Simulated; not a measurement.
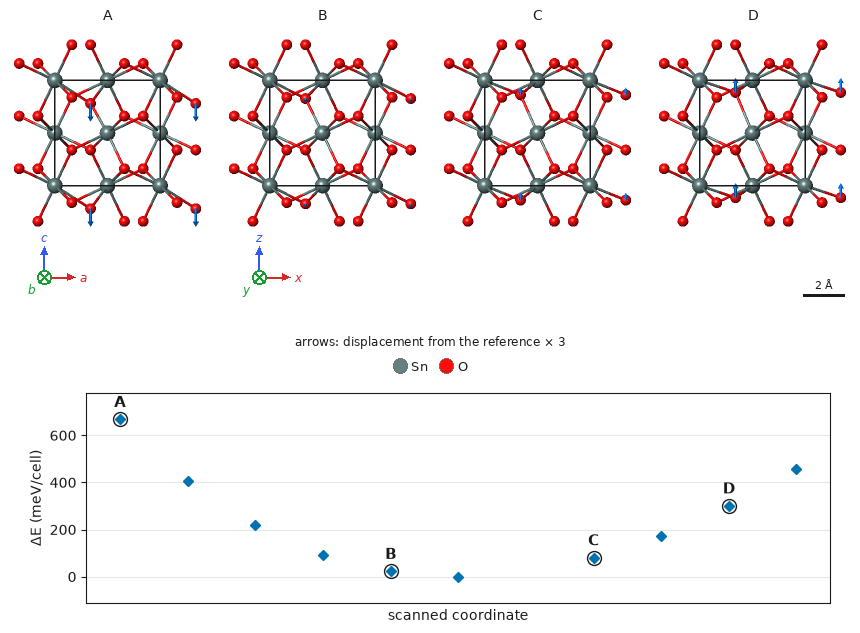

A scan of solid SnO2 (Pa-3) along one coordinate. A ball-and-stick model of the cell of the calculation, seen along the b axis. Blue arrows: displacements from the reference.

The calculation used an electronic-structure code, DFT PBE, scalar-relativistic, plane waves, PAW. Set-up: plane-wave cutoff 420 eV; k-point mesh 8 × 8 × 8; occupations gaussian; smearing width 0.05 eV; no spin polarisation. Energies (free energies at the smearing named) are counted from the relaxed crystal.

Which coordinate changes from frame to frame?

An O atom (one in each cell of 12 atoms) is moved along Cartesian [0 0 1], all else fixed. In the frames the displacement is −0.30 Å (A), −0.06 Å (B), 0.12 Å (C), 0.24 Å (D). Of the computed points the lowest is at the displacement 0.00 Å, 0 meV/cell. At the ends of the scan the energy is 667 meV/cell (−0.30 Å) and 455 meV/cell (0.30 Å). A fit over the points gives a curvature at zero of about 12 eV/Å². The well is lopsided: at ±0.30 Å the energy is 1.5 times higher on the negative side. At the highest point the shortest interatomic distance is 1.87 Å, against 2.11 Å in the reference. The distortion takes the space group from Pa-3 to P1.

Run times: 10 of the runs behind this (PBE single point; inputs of 12 atoms) took 12 to 96 s of wall time each (median 94 s), on 4 threads of Intel Xeon at 2.5 GHz (Skylake/Cascade Lake). Launch command: `dft run input.yaml --threads 4 --pin off --max-ram 9216MiB --backend cpu --events-out ev --progress --plain --runs-dir out`. The hosts were shared, so the times are rough. The program was a development build.
